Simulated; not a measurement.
# Te2Au (C2/m): notebook

The runs below take Te2Au through projected density of states, with PBEsol+U.

Program: an electronic-structure code. These are calculated values, not measurements. Logs are shortened: lines on timing, memory, paths and dates and some standing lists are left out, and cuts for length are marked.

**1. Starting point**

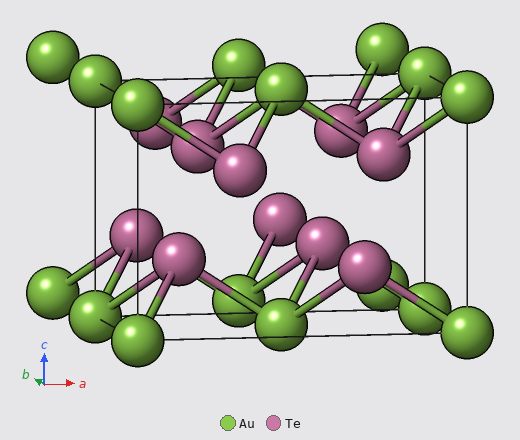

The structure, seen slightly off an axis (gold green, tellurium pink).

**2. Projected density of states, PBEsol+U**

input.yaml

```yaml
crystal:
  lattice:
    - [3.59735, -2.2073, 0.0]
    - [3.59735, 2.2073, 0.0]
    - [-0.0033627501, 0.0, 5.0702988849]
  atoms:
    - { symbol: Au, position: [0.0, 0.0, 0.0] }
    - { symbol: Te, position: [0.31065, 0.31065, 0.71167] }
    - { symbol: Te, position: [0.68935, 0.68935, 0.28833] }
hamiltonian:
  xc: pbesol
  pseudopotentials: { kind: paw }
  hubbard: { sites: [{ species: Au, l: d, u_eff: 5.0 }] }
kpoints:
  mp_grid: { grid: [7, 7, 5] }
scf:
  occupations: { method: fermi_dirac, width: 0.05 }
  n_extra_bands: 7
output:
  forces: true
  stress: true
  eigenvalues: true
  dos: { projected: true, de: 0.05, nscf_kmesh: { grid: [11, 11, 8] } }
```

Potentials or basis: built-in PAW.

Started as:

```
$ dft run input.yaml --threads 2 --pin off --max-ram 5632MiB --backend cpu --events-out ev --progress --plain --runs-dir out
```

Standard output:

```text
Warning: RAYON_NUM_THREADS=2 ignored (pool sized by the plan → 2); use --threads N
Au: projections on atomic orbitals take those of the free atom [Kr 4d10 4f14] 5s2 5p6 5d10 6s1, of charge +0.00 (hamiltonian.pseudopotentials.projection_atoms); the dataset's partial waves leave at most 9.9e-5 of an orbital's norm unspanned inside its sphere
Te: projections on atomic orbitals take those of the free atom [Kr] 4d10 5s2 5p4, of charge +0.00 (hamiltonian.pseudopotentials.projection_atoms); the dataset's partial waves leave at most 7.8e-6 of an orbital's norm unspanned inside its sphere
scf.n_extra_bands = 7 over 26 filled bands (N_el = 51.0): the run solves 33 bands
Engine: dft, aarch64-unknown-linux-gnu
Pseudopotentials: kind: paw
Pseudopotential: Au, paw, valence charge 19, recommended cutoff 420 eV (normal), Au.paw
Pseudopotential: Te, paw, valence charge 16, recommended cutoff 420 eV (normal), Te.paw
Functional definition: PBEsol
  exchange = pbesol_x
  correlation = pbesol_c
Crystal: 3 atoms, lattice volume = 80.521 Å³
Basis set: ecut = 420 eV, 1559 PW (Γ), exchange–correlation on 60×60×72 points (8 copies of the dense FFT grid, shifted against one another)
Bands: 33, of which v1, the nominal top of the filled ones, is band 26 counted from 1 (25 counted from 0)
Symmetry: 4 space group operations
Space group: C2/m (ITA 12), of the structure as read, at distance tolerance 4.3e-5 Å
k-points: 72 of 245
Non-local potential: Au, projectors of the file, l = 0: 3, l = 1: 2, l = 2: 2, l = 3: 1
Non-local potential: Te, projectors of the file, l = 0: 2, l = 1: 2, l = 2: 2, l = 3: 2
PAW form: soft (Blöchl's): semilocal exchange-correlation on the pseudo side does not see the compensation charge
PAW frozen core: Au, regenerated for the run's functional, and the local potential with it (the file was generated under x = pbe(κ = 0.804, μ = 0.2195149727645171), c = pbe(β = 0.06672455060314922))
PAW frozen core: Te, regenerated for the run's functional, and the local potential with it (the file was generated under x = pbe(κ = 0.804, μ = 0.2195149727645171), c = pbe(β = 0.06672455060314922))
PAW one-centre angular grid: Au, 590 points (default); XC on 64 Gauss nodes
PAW one-centre angular grid: Te, 590 points (default); XC on 64 Gauss nodes
Initial density: superposition of atomic densities (chi_scale 0.1, normalization cell, long waves of neutral atoms under a Hubbard term (reshape's long-wave potential 0.01 eV rms, cloud 2.74 Å wide))
Initial wavefunctions: pseudopotential atomic-orbital guess
Functional: x = pbesol(κ = 0.804, μ = 0.12345679012345678), c = pbesol(β = 0.046)
SCF iter   1: F=—  HF=-26811.418470 eV  |F-HF|=—  |Δ(HF+E_count)|=         —  Δρ=7.71e-2  dr2=8.58e0  ethr=3.10e-3  ⟨swp⟩=7.0  Hψ=10576  notcnv=0  defer=14
preconditioner: auto → Kerker (q_TF=auto, 2.528 Å⁻¹)  [metal: Δε(μ)=0.036 eV  Ē_g=10.370 eV  σ=0.050 eV  W_gap=0.17  n_scr=22 (ndim 8)  ℏωp=19.8 eV  f_vac=0.004  D(μ)=1.66/eV (n_scr^D=8)]
SCF iter   2: F=—  HF=-26809.728829 eV  |F-HF|=—  |Δ(HF+E_count)|=    1.69e0  Δρ=2.04e-2  dr2=7.11e-1  ethr=3.10e-3  ⟨swp⟩=3.0  Hψ=5490  notcnv=0  defer=122
SCF iter   3: F=—  HF=-26809.584170 eV  |F-HF|=—  |Δ(HF+E_count)|=   1.45e-1  Δρ=8.68e-3  dr2=9.61e-2  ethr=1.39e-3  ⟨swp⟩=2.3  Hψ=3383  notcnv=0  defer=121
SCF iter   4: F=—  HF=-26809.572036 eV  |F-HF|=—  |Δ(HF+E_count)|=   1.21e-2  Δρ=2.27e-3  dr2=5.41e-3  ethr=1.88e-4  ⟨swp⟩=3.0  Hψ=4815  notcnv=0  defer=121
SCF iter   5: F=—  HF=-26809.570908 eV  |F-HF|=—  |Δ(HF+E_count)|=   1.13e-3  Δρ=8.23e-4  dr2=1.17e-3  ethr=1.06e-5  ⟨swp⟩=2.0  Hψ=3585  notcnv=0  defer=119
SCF iter   6: F=—  HF=-26809.570678 eV  |F-HF|=—  |Δ(HF+E_count)|=   2.30e-4  Δρ=2.00e-4  dr2=9.38e-5  ethr=2.30e-6  ⟨swp⟩=2.0  Hψ=2858  notcnv=0  defer=119
SCF iter   7: F=—  HF=-26809.570660 eV  |F-HF|=—  |Δ(HF+E_count)|=   1.78e-5  Δρ=6.05e-5  dr2=5.42e-6  ethr=1.84e-7  ⟨swp⟩=2.2  Hψ=3269  notcnv=0  defer=119
SCF iter   8: F=—  HF=-26809.570660 eV  |F-HF|=—  |Δ(HF+E_count)|=   4.70e-7  Δρ=2.13e-5  dr2=7.21e-7  ethr=1.06e-8  ⟨swp⟩=2.1  Hψ=3660  notcnv=0  defer=119
SCF iter   9: F=—  HF=-26809.570660 eV  |F-HF|=—  |Δ(HF+E_count)|=   4.58e-8  Δρ=1.01e-5  dr2=1.47e-7  ethr=1.96e-10  ⟨swp⟩=12.0  Hψ=11942  notcnv=0
SCF iter  10: F=-26809.570660 eV  HF=-26809.570660 eV  |F-HF|=2.80e-10  |Δ(HF+E_count)|=   1.17e-9  Δρ=2.71e-6  dr2=7.65e-9  ethr=1.96e-10  ⟨swp⟩=4.3  Hψ=7243  notcnv=0
SCF 1 converged in 10 iterations: F = -26809.570660 eV  dr2 = 7.65e-9
NSCF: frozen V_eff on 270 k-points
SCF converged after 10 iterations
Free energy (F): -26809.570660 eV
Harris-Foulkes:  -26809.570660 eV  (|F-HF|=2.80e-10)
Internal energy: -26809.559418 eV  (E = F + TS)
E sigma→0 (E₀):  -26809.565039 eV
Entropy (-TS):   -0.011241 eV (-3.747 meV/atom)
Fermi energy:    11.751437 eV
--- Per-component energies (eV) ---
  E_band       = -829.673523
  E_kinetic    = 967.540217
  E_local      = -4737.945323  (includes V_loc(G=0)·N_el)
  E_nonlocal   = -538.612112
  E_hartree    = 2555.042803
  E_xc         = -473.417481
  E_vxc        = -483.031341  (∫ρ·V_xc dr)
  E_hubbard    = 0.626282  (on-site DFT+U / exact-exchange correction)
  E_vhub       = -23.088320  (the Hubbard potential's part of the band-sum identity)
  E_paw        = -18735.382553  (= ΣΔE_a)
  E_vpaw       = -1124.625377  (= ΣTr[D̂ρ^β])
  E_aug_tail   = 0.001057  (compensation charges beyond the density's cutoff)
  E_ewald      = -5848.471418
  E_core_change = 1.059109  (= ΣΔE_core)
  E_smearing   = -0.011241  (= −TS)
  E_closure    = -0.000000  (closes the sum)
  Σ components = -26809.570660   (vs F -26809.570660, Δ=0.00e0)
--- Forces (eV/Å), atoms counted from 1 ---
  atom   1  Au     0.00000000     0.00000000     0.00000000
  atom   2  Te     0.08120459     0.00000000    -0.34468687
  atom   3  Te    -0.08120459    -0.00000000     0.34468687
  max |Σ_I F_I| component: 0.00e0 eV/Å
--- Stress (GPa, compression-positive) ---
        1.074474      -0.000000      -1.294249
       -0.000000      -3.396427      -0.000000
       -1.294250      -0.000000      -1.523488
  P = ⅓ Tr σ = -1.2818 GPa (-12.818 kbar)
--- Band table (eV; the first three rows and the last of 72) ---
  k-point 0: bands = ["-93.3676", "-44.9161", "-44.7457", "-44.7244", "-25.5137", "-25.5002", "-25.4850", "-25.4687", "-25.4657", "-25.4530", "-25.4512", "-25.4485", "-25.4428", "-25.4319", "-1.5303", "1.7789", "4.5394", "4.7881", "4.8558", "5.5743", "5.5772", "7.5805", "10.4999", "10.9047", "11.6691", "11.8496", "12.6490", "14.5793", "14.8397", "16.6632", "18.9039", "20.4053", "20.7493"]
  k-point 1: bands = ["-93.3676", "-44.9161", "-44.7457", "-44.7244", "-25.5122", "-25.5000", "-25.4851", "-25.4709", "-25.4647", "-25.4545", "-25.4514", "-25.4477", "-25.4415", "-25.4327", "-1.3378", "1.2066", "4.7635", "4.8208", "4.9818", "5.5579", "5.5896", "7.9248", "10.2312", "10.7088", "11.7001", "12.2049", "12.2780", "14.5068", "15.7455", "16.5168", "18.2101", "19.5164", "19.6944"]
  k-point 2: bands = ["-93.3676", "-44.9161", "-44.7457", "-44.7245", "-25.5093", "-25.4998", "-25.4852", "-25.4748", "-25.4624", "-25.4570", "-25.4516", "-25.4466", "-25.4396", "-25.4343", "-0.8016", "0.2222", "4.8116", "4.8757", "5.2645", "5.5318", "5.6378", "8.9255", "9.9120", "10.3527", "10.5306", "12.6955", "12.7090", "15.4645", "16.3562", "16.4201", "17.1437", "18.4641", "18.5588"]
  k-point 71: bands = ["-93.3676", "-44.9167", "-44.7461", "-44.7246", "-25.5081", "-25.4983", "-25.4862", "-25.4750", "-25.4595", "-25.4540", "-25.4490", "-25.4479", "-25.4403", "-25.4356", "-0.1828", "0.8298", "4.9182", "5.1431", "5.6287", "5.6724", "5.7675", "6.8085", "7.3385", "8.3516", "9.3904", "11.5373", "12.9161", "16.0044", "17.0454", "19.4460", "19.5722", "20.0686", "21.0878"]
Occupation matrices written to <dir>
```

Run time: 19 s. Hardware: 2 threads of Arm Neoverse V2, shared host; peak memory 0.79 GiB.

What came out:

| Quantity | Value |
| --- | --- |
| Free energy | -26809.5707 eV |
| Pressure | -1.3 GPa |
| Largest force | 0.354 eV/Å |
| Band gap on the k mesh | none (metal or under the smearing width) |
| Density of states at the Fermi level | 1.37 states/eV per cell |

Forces in eV/Å, atoms in the order of the input:
```
Au   0.000  0.000  0.000
Te   0.081  0.000 -0.345
Te  -0.081  0.000  0.345
```

States per cell in windows of 1 eV (zero at the Fermi level; states under -8 eV left out):
| from (eV) | total | Te 5p | Au 5d | Au 6s | Te 5s |
| --- | --- | --- | --- | --- | --- |
| -8.0 | 0.37 | 0.10 | 0.26 | 0.01 | 0.00 |
| -7.0 | 8.04 | 0.94 | 6.91 | 0.06 | 0.10 |
| -6.0 | 1.97 | 0.32 | 1.42 | 0.11 | 0.11 |
| -5.0 | 1.76 | 0.96 | 0.34 | 0.33 | 0.11 |
| -4.0 | 1.47 | 1.14 | 0.16 | 0.08 | 0.06 |
| -3.0 | 2.10 | 1.78 | 0.16 | 0.05 | 0.07 |
| -2.0 | 1.91 | 1.62 | 0.12 | 0.05 | 0.06 |
| -1.0 | 1.27 | 1.05 | 0.09 | 0.04 | 0.04 |
| 0.0 | 1.82 | 1.54 | 0.12 | 0.04 | 0.04 |
| 1.0 | 1.25 | 1.09 | 0.08 | 0.02 | 0.01 |
| 2.0 | 0.39 | 0.16 | 0.01 | 0.15 | 0.01 |
| 3.0 | 1.44 | 0.52 | 0.02 | 0.49 | 0.04 |
| 4.0 | 1.56 | 0.21 | 0.01 | 0.16 | 0.01 |
| 5.0 | 1.37 | 0.05 | 0.00 | 0.03 | 0.00 |
| 6.0 | 2.13 | 0.06 | 0.00 | 0.04 | 0.00 |
| 7.0 | 2.40 | 0.07 | 0.00 | 0.04 | 0.00 |

Eigenvalues of the final occupation matrices:
```tsv
site	spin	trace	eigenvalues
site 1	1	4.87	0.93 0.96 0.99 0.99 0.99
```

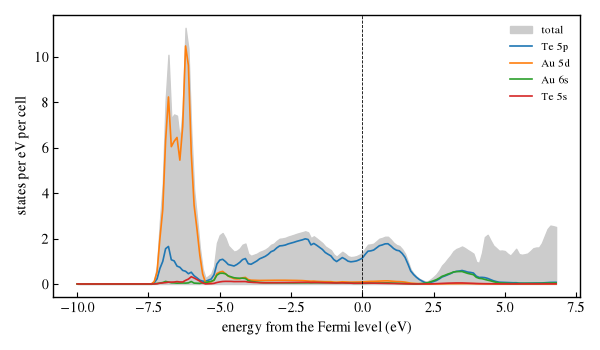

Density of states, up to where the computed bands end.

Caveat: U without spin polarisation on a metal has little footing; the PAW data sets come from PBE, with cores solved anew for the run's functional, which leaves a small shift of forces and pressure; the U is typed as a test and isn't derived for this compound; the density of states is complete only up to the lowest level of the last band computed. The run has no spin-orbit coupling, so splittings on Au, Te are missing.

**3. Projected density of states, PBEsol+U**

input.yaml, as its differences from that of step 2:

```diff
@@ -12,3 +12,3 @@
   pseudopotentials: { kind: paw }
-  hubbard: { sites: [{ species: Au, l: d, u_eff: 5.0 }] }
+  hubbard: { sites: [{ species: Au, l: d, u_eff: 6.0 }] }
 kpoints:
```

Potentials or basis: built-in PAW.

Started as:

```
$ dft run input.yaml --threads 2 --pin off --max-ram 5632MiB --backend cpu --events-out ev --progress --plain --runs-dir out
```

Wall time 19 s (2 threads of Arm Neoverse V2, shared host); peak memory 0.79 GiB.

The run converged. Its results:

| Quantity | Value |
| --- | --- |
| Free energy | -26809.4500 eV |
| Pressure | -1.0 GPa |
| Largest force | 0.408 eV/Å |
| Band gap on the k mesh | none (metal or under the smearing width) |
| Density of states at the Fermi level | 1.36 states/eV per cell |

Forces on the atoms (eV/Å):
```
Au   0.000  0.000  0.000
Te   0.081  0.000 -0.400
Te  -0.081  0.000  0.400
```

Stress tensor (GPa, compression positive):
```
 1.47  0.00 -1.38
 0.00 -3.16  0.00
-1.38  0.00 -1.40
```

Levels at points of the mesh, in eV from the Fermi level:
| k point | band 21 | band 22 | band 23 | band 24 | band 25 | band 26 | band 27 | band 28 | band 29 | band 30 |
| --- | --- | --- | --- | --- | --- | --- | --- | --- | --- | --- |
| (0.00, 0.00, 0.00) | -6.55 | -4.24 | -1.28 | -0.82 | -0.10 | 0.12 | 0.92 | 2.86 | 3.12 | 4.95 |

States per cell in windows of 0.5 eV (zero at the Fermi level; states under -8 eV left out):
```csv
from (eV),total,Te 5p,Au 5d,Au 6s,Te 5s
-8.0,0.06,0.01,0.04,0.00,0.00
-7.5,3.45,0.52,2.87,0.02,0.03
-7.0,4.48,0.29,4.11,0.01,0.06
-6.5,1.93,0.17,1.60,0.02,0.13
-6.0,0.13,0.04,0.07,0.02,0.01
-5.5,0.66,0.36,0.12,0.15,0.03
-5.0,0.81,0.45,0.12,0.17,0.05
-4.5,0.78,0.51,0.09,0.11,0.05
-4.0,0.67,0.52,0.06,0.04,0.03
-3.5,0.84,0.71,0.07,0.03,0.03
-3.0,1.02,0.87,0.07,0.02,0.03
-2.5,1.11,0.95,0.07,0.03,0.04
-2.0,1.03,0.88,0.05,0.03,0.03
-1.5,0.79,0.66,0.04,0.03,0.03
-1.0,0.65,0.54,0.04,0.02,0.02
-0.5,0.63,0.52,0.04,0.02,0.02
0.0,0.87,0.74,0.05,0.02,0.02
0.5,1.01,0.87,0.06,0.02,0.02
1.0,0.81,0.71,0.05,0.01,0.01
1.5,0.26,0.24,0.01,0.00,0.00
2.0,0.08,0.04,0.00,0.03,0.00
2.5,0.36,0.13,0.00,0.15,0.01
3.0,0.73,0.26,0.01,0.26,0.02
3.5,0.71,0.25,0.01,0.22,0.02
4.0,0.82,0.13,0.00,0.10,0.01
4.5,0.78,0.05,0.00,0.03,0.00
5.0,0.69,0.03,0.00,0.01,0.00
5.5,0.68,0.02,0.00,0.01,0.00
6.0,0.93,0.02,0.00,0.02,0.00
6.5,1.27,0.04,0.00,0.02,0.00
7.0,1.28,0.04,0.00,0.02,0.00
7.5,1.10,0.03,0.00,0.02,0.00
```

Eigenvalues of the final occupation matrices:
| site | spin | trace | eigenvalues |
| --- | --- | --- | --- |
| site 1 | 1 | 4.88 | 0.93 0.97 0.99 0.99 0.99 |

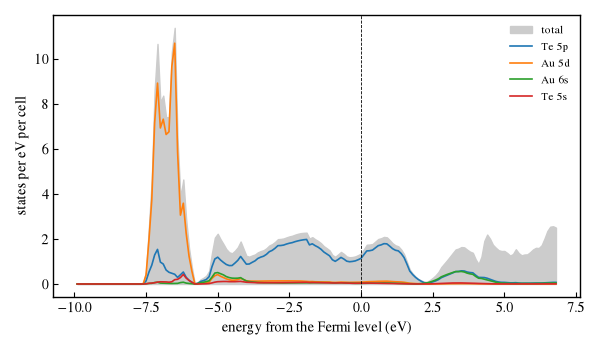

Density of states, up to where the computed bands end.

Caveat: U without spin polarisation on a metal has little footing; the PAW data sets come from PBE, with cores solved anew for the run's functional, which leaves a small shift of forces and pressure; the U is typed as a test and isn't derived for this compound; the density of states is complete only up to the lowest level of the last band computed.

[end of part 1 of 2]
